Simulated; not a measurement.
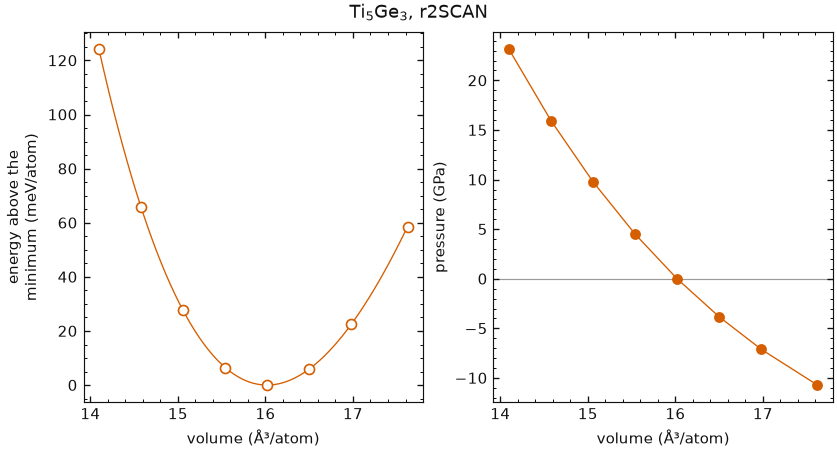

The picture above shows the energy above the minimum and pressure against volume for Ti₅Ge₃, space group P6_3/mcm (No. 193).

Cell as given: a = 7.548 Å, b = 7.548 Å, c = 5.196 Å, α = 90.00°, β = 90.00°, γ = 120.00°; 16 atoms.

Method: third-order Birch-Murnaghan fit to density functional energies at scaled volumes of the given relaxed cell, shape and atoms relaxed at each volume; energies count from the fitted minimum; plane waves with PAW datasets, Γ-centred k mesh. Level: r2SCAN, no spin polarisation.

wave cutoff 500 eV; k mesh 6×6×8; occupations Gaussian; smearing width 0.1 eV.

What equilibrium volume and bulk modulus follow from the curve?

Answer. A third-order Birch–Murnaghan fit gives V0 = 16.02 Å³/atom, B0 = 138 GPa and B′ = 4.3.

How does the pressure vary with volume?

Answer. It falls from 23.15 GPa at volume 14.098 Å³/atom to −10.72 GPa at 17.623 Å³/atom, and changes sign near 16.02 Å³/atom.

Is there a gap?

Answer. No, the levels on the k mesh show a metal at every point.

Wall time of the runs with 16 atoms in the input, where recorded: r2SCAN cell relaxation, 92 s; r2SCAN fixed-volume relaxation (7 runs), 2 to 2.9 min each. They ran on 4 threads of virtual AMD Turin (Zen 5). The times give a sense of scale, and aren't a controlled comparison. The hosts were shared with other jobs. The program was a development build.
